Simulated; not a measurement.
## MoS2: one change and its effect

System: MoS2 (3 atoms in the cell).
Method of run 1: DFT PBEsol, scalar-relativistic, plane waves, PAW, no spin polarisation.

The structure derives from a Materials Project entry. Text and figures count atoms from 1; the logs count them from 0 in places.

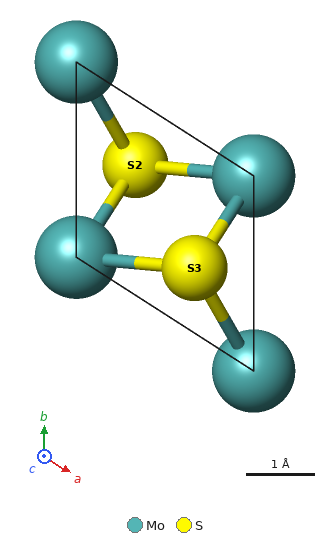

**Figure 1.** The structure (ball-and-stick view of the cell of the calculation, along the c axis; atoms are numbered from 1 in the order of the input). Near neighbours in the crystal (not all of them lie inside the picture): Mo has 6 S at 2.28 to 2.38 Å; S has 3 Mo at 2.28 to 2.38 Å.

Input, run 1:
```yaml
crystal:
  lattice:
    - [3.1411847469, 0.0, 0.0]
    - [-1.5705923735, 2.4483112099, 0.0]
    - [0.0, 0.0, 6.124711447]
  atoms:
    - { symbol: Mo, position: [0.0, 0.0, 0.5] }
    - { symbol: S, position: [0.3333333333, 0.6666666667, 0.2410625189] }
    - { symbol: S, position: [0.6666666667, 0.3333333333, 0.7589374811] }
basis:
  ecutwfc: 420
kpoints:
  mp_grid: { grid: [18, 18, 8] }
hamiltonian:
  xc: pbesol
scf:
  occupations: { method: gaussian, width: 0.15 }
output:
  forces: true
  stress: true
  eigenvalues: true
```

Launched with:
```bash
dft run input.yaml --threads 1 --pin off --max-ram 2560MiB --backend cpu --events-out ev --progress --plain --runs-dir out
```

Hardware: 1 thread of Arm Neoverse V1, 24 GiB of memory available, shared host.

Output, shortened to warnings, some set-up lines, iterations and results (run 1):
```
Basis set: ecut = 420 eV, 909 PW (Γ), exchange–correlation on 48×40×90 points (8 copies of the dense FFT grid, shifted against one another)
Symmetry: 4 space group operations
k-points: 695 of 2592
Initial density: superposition of atomic densities (neutral atoms: chi_scale 0, normalization atom), corrected by the library's trained network
[...]
SCF iter   1: F=—  HF=-6668.790202 eV  |F-HF|=—  |Δ(HF+E_count)|=         —  Δρ=6.56e-3  dr2=1.54e-2  ethr=1.77e-3  ⟨swp⟩=5.3  Hψ=63998  notcnv=0
SCF iter   2: F=—  HF=-6668.788094 eV  |F-HF|=—  |Δ(HF+E_count)|=   2.11e-3  Δρ=3.69e-3  dr2=7.21e-3  ethr=5.93e-5  ⟨swp⟩=1.3  Hψ=18764  notcnv=0
SCF iter   3: F=—  HF=-6668.787182 eV  |F-HF|=—  |Δ(HF+E_count)|=   9.11e-4  Δρ=3.86e-4  dr2=5.77e-5  ethr=2.77e-5  ⟨swp⟩=2.6  Hψ=17811  notcnv=0
SCF iter   4: F=—  HF=-6668.787194 eV  |F-HF|=—  |Δ(HF+E_count)|=   1.18e-5  Δρ=1.31e-4  dr2=1.99e-5  ethr=2.22e-7  ⟨swp⟩=2.0  Hψ=20188  notcnv=0
SCF iter   5: F=—  HF=-6668.787190 eV  |F-HF|=—  |Δ(HF+E_count)|=   3.55e-6  Δρ=4.55e-5  dr2=1.07e-6  ethr=7.65e-8  ⟨swp⟩=2.0  Hψ=16697  notcnv=0
SCF iter   6: F=-6668.787190 eV  HF=-6668.787190 eV  |F-HF|=2.54e-8  |Δ(HF+E_count)|=   2.79e-7  Δρ=1.29e-5  dr2=6.29e-8  ethr=3.85e-10  ⟨swp⟩=6.4  Hψ=59118  notcnv=0
SCF 1 converged in 6 iterations: F = -6668.787190 eV  dr2 = 6.29e-8
SCF converged after 6 iterations
Free energy (F): -6668.787190 eV
Harris-Foulkes:  -6668.787190 eV  (|F-HF|=2.54e-8)
Internal energy: -6668.777622 eV  (E = F + TS)
E sigma→0 (E₀):  -6668.782406 eV
Entropy (-TS):   -0.009568 eV (-3.189 meV/atom)
Fermi energy:    13.213619 eV
--- Per-component energies (eV) ---
  E_band       = -105.547049
  E_kinetic    = 666.411623
  E_local      = -1908.692196  (includes V_loc(G=0)·N_el)
  E_nonlocal   = 202.881210
  E_hartree    = 749.334786
  E_xc         = -379.062984
  E_vxc        = -409.047985  (∫ρ·V_xc dr)
  E_paw        = -4312.724331  (= ΣΔE_a)
  E_vpaw       = -155.770927  (= ΣTr[D̂ρ^β])
  E_aug_tail   = 0.000037  (compensation charges beyond the density's cutoff)
  E_ewald      = -1687.258965
  E_core_change = 0.333198  (= ΣΔE_core)
  E_smearing   = -0.009568  (= −TS)
  E_closure    = -0.000000  (closes the sum)
  Σ components = -6668.787190   (vs F -6668.787190, Δ=0.00e0)
--- Forces (eV/Å), atoms counted from 1 ---
  atom   1  Mo    -0.00000000     0.00000000     0.00000000
  atom   2  S     -0.00000000     0.76483653    -1.47503071
  atom   3  S      0.00000000    -0.76483653     1.47503071
  max |Σ_I F_I| component: 0.00e0 eV/Å
--- Stress (GPa, compression-positive) ---
        5.406557      -0.000000       0.000000
       -0.000000      38.559499      -8.878198
        0.000000      -8.878202      17.954177
  P = ⅓ Tr σ = 20.6401 GPa (206.401 kbar)
```

Run 2 used a changed input.

The two runs side by side:

| quantity | run 1 | run 2 |
| --- | --- | --- |
| outcome | converged | converged |
| free energy per atom (eV) | −2222.9291 | −2223.0739 |
| energy per atom, smearing taken to zero (eV) | −2222.9275 | −2223.0720 |
| gap on the mesh (eV) | 0.00 | 0.00 |
| pressure (GPa) | 20.64 | 8.61 |
| volume per atom (Å³) | 15.70 | 16.57 |
| largest force (eV/Å) | 1.662 | 0.739 |
| SCF iterations | 6 | 7 |
| irreducible k-points | 695 | 695 |
| plane waves at Γ | 909 | 957 |
| wall time (shared host) | 28 s | 30 s |

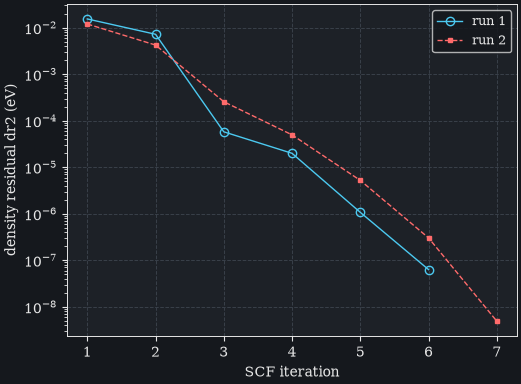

**Figure 2.** Convergence of the two runs: density residual dr2 against the SCF iteration. Run 1 takes 6 iterations in all, and run 2 takes 7.

Which change of the input explains these differences?

The change (lines with − go, lines with + come):
```diff
-    - [-1.5705923735, 2.4483112099, 0.0]
+    - [-1.5705923735, 2.5843284993, 0.0]
```

With the same functional and potentials, run 2 lies 144.8 meV per atom lower. The pressure goes from 20.64 to 8.61 GPa. The largest force goes from 1.662 to 0.739 eV/Å. The volume per atom goes from 15.70 to 16.57 Å³. The SCF takes 7 iterations against 6. The plane waves at Γ go from 909 to 957.

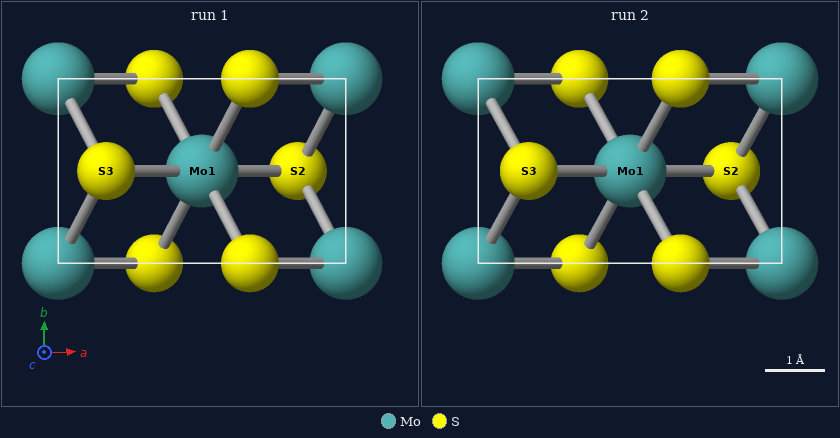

**Figure 3.** The two input geometries at one scale (ball-and-stick view of the cell 2 times as large as that of the calculation, set on its symmetry axes, along the c axis). The atoms keep their places relative to the cell (all moves are under 0.005 Å). Cell: a 4.897 → 5.169 Å (+5.6 %), b stays at 3.141 Å, c stays at 6.125 Å. Volume +5.6 %. Among the contacts that change: Mo1–S2 2.276 → 2.342 Å.

Output, shortened to warnings, some set-up lines, iterations and results (run 2):
```
Basis set: ecut = 420 eV, 957 PW (Γ), exchange–correlation on 48×48×90 points (8 copies of the dense FFT grid, shifted against one another)
Symmetry: 4 space group operations
k-points: 695 of 2592
Initial density: superposition of atomic densities (neutral atoms: chi_scale 0, normalization atom), corrected by the library's trained network
[...]
SCF iter   1: F=—  HF=-6669.224061 eV  |F-HF|=—  |Δ(HF+E_count)|=         —  Δρ=5.73e-3  dr2=1.20e-2  ethr=1.77e-3  ⟨swp⟩=5.1  Hψ=62935  notcnv=0
SCF iter   2: F=—  HF=-6669.222361 eV  |F-HF|=—  |Δ(HF+E_count)|=   1.70e-3  Δρ=3.21e-3  dr2=4.23e-3  ethr=4.63e-5  ⟨swp⟩=1.9  Hψ=21369  notcnv=0
SCF iter   3: F=—  HF=-6669.221650 eV  |F-HF|=—  |Δ(HF+E_count)|=   7.10e-4  Δρ=4.78e-4  dr2=2.56e-4  ethr=1.63e-5  ⟨swp⟩=2.2  Hψ=18274  notcnv=0
SCF iter   4: F=—  HF=-6669.221631 eV  |F-HF|=—  |Δ(HF+E_count)|=   1.90e-5  Δρ=1.75e-4  dr2=4.96e-5  ethr=9.84e-7  ⟨swp⟩=2.4  Hψ=18249  notcnv=0
SCF iter   5: F=—  HF=-6669.221644 eV  |F-HF|=—  |Δ(HF+E_count)|=   1.29e-5  Δρ=4.69e-5  dr2=5.21e-6  ethr=1.91e-7  ⟨swp⟩=2.4  Hψ=16351  notcnv=0
SCF iter   6: F=—  HF=-6669.221644 eV  |F-HF|=—  |Δ(HF+E_count)|=   1.50e-7  Δρ=1.62e-5  dr2=3.02e-7  ethr=2.00e-8  ⟨swp⟩=2.0  Hψ=15803  notcnv=0
SCF iter   7: F=-6669.221644 eV  HF=-6669.221644 eV  |F-HF|=3.08e-9  |Δ(HF+E_count)|=   4.26e-8  Δρ=3.13e-6  dr2=4.89e-9  ethr=3.85e-10  ⟨swp⟩=5.8  Hψ=50129  notcnv=0
SCF 1 converged in 7 iterations: F = -6669.221644 eV  dr2 = 4.89e-9
SCF converged after 7 iterations
Free energy (F): -6669.221644 eV
Harris-Foulkes:  -6669.221644 eV  (|F-HF|=3.08e-9)
Internal energy: -6669.210342 eV  (E = F + TS)
E sigma→0 (E₀):  -6669.215993 eV
Entropy (-TS):   -0.011302 eV (-3.767 meV/atom)
Fermi energy:    12.290491 eV
--- Per-component energies (eV) ---
  E_band       = -127.757863
  E_kinetic    = 660.634933
  E_local      = -1904.036677  (includes V_loc(G=0)·N_el)
  E_nonlocal   = 202.221617
  E_hartree    = 737.527943
  E_xc         = -377.067980
  E_vxc        = -406.425276  (∫ρ·V_xc dr)
  E_paw        = -4312.277151  (= ΣΔE_a)
  E_vpaw       = -155.208217  (= ΣTr[D̂ρ^β])
  E_aug_tail   = 0.000036  (compensation charges beyond the density's cutoff)
  E_ewald      = -1676.546262
  E_core_change = 0.333198  (= ΣΔE_core)
  E_smearing   = -0.011302  (= −TS)
  E_closure    = 0.000000  (closes the sum)
  Σ components = -6669.221644   (vs F -6669.221644, Δ=0.00e0)
--- Forces (eV/Å), atoms counted from 1 ---
  atom   1  Mo    -0.00000000     0.00000000     0.00000000
  atom   2  S     -0.00000000     0.31059449    -0.67040427
  atom   3  S      0.00000000    -0.31059449     0.67040427
  max |Σ_I F_I| component: 0.00e0 eV/Å
--- Stress (GPa, compression-positive) ---
        2.186144      -0.000000       0.000000
       -0.000000      15.865546      -3.441549
        0.000000      -3.441549       7.785817
  P = ⅓ Tr σ = 8.6125 GPa (86.125 kbar)
```
